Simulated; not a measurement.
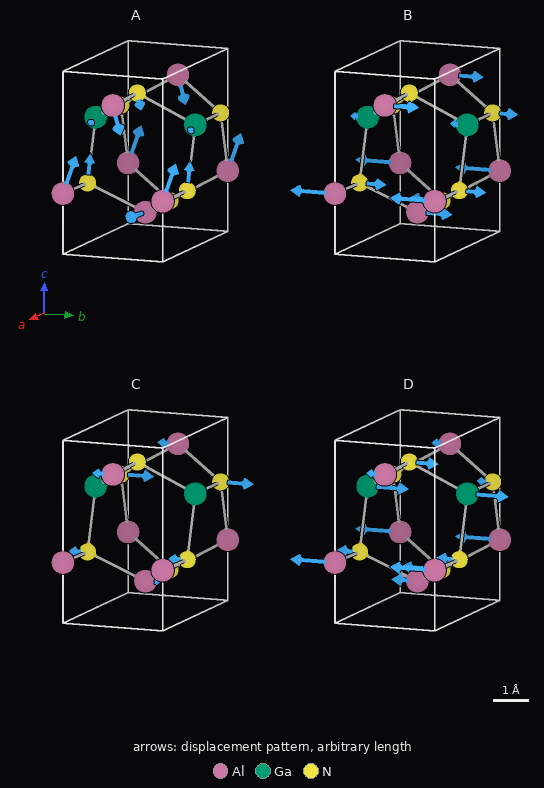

Four optical modes of a crystal of Al3GaN4 at the zone centre, in no order. Displacements are drawn as blue arrows; their common scale and sign are arbitrary. Style: ball-and-stick. Shown: the cell of the calculation, slightly off an axis.

Level of theory: DFT LDA, scalar-relativistic, plane waves, PAW. Set-up: plane-wave cutoff 420 eV; k-point mesh 6 × 8 × 4; occupations fixed; no spin polarisation.

Frequencies are those without the non-analytic (LO–TO) term.

### Rank the modes by frequency, softest first.

D (175 cm⁻¹), B (314 cm⁻¹), A (522 cm⁻¹), C (667 cm⁻¹). D, A″: All motion is along b; it mainly bends the Al–N, Ga–N bonds; the kinetic energy is shared as Ga 49 %, Al 31 %, N 20 %. B, A″: All motion is along b; it mainly bends the Al–N, Ga–N bonds; the kinetic energy is shared as Al 72 %, N 22 %, Ga 6 %. A, A′: It stretches the Al–N bonds (1.89 Å); the kinetic energy is shared as Al 87 %, N 10 %, Ga 3 %. C, A″: The Ga atoms stay at rest; all motion is along b; it stretches short Al–N bonds (1.88 Å); the kinetic energy is shared as N 70 %, Al 30 %.

The LDA phonon run behind this took 5.5 min of wall time on 4 threads of Intel Xeon at 2.5 GHz (Skylake/Cascade Lake), with a peak memory of 1.3 GiB. The command was `dft run input.yaml --threads 4 --pin off --max-ram 12288MiB --backend cpu --events-out ev --progress --plain --runs-dir out`. The host was shared with other jobs. The program was a development build.
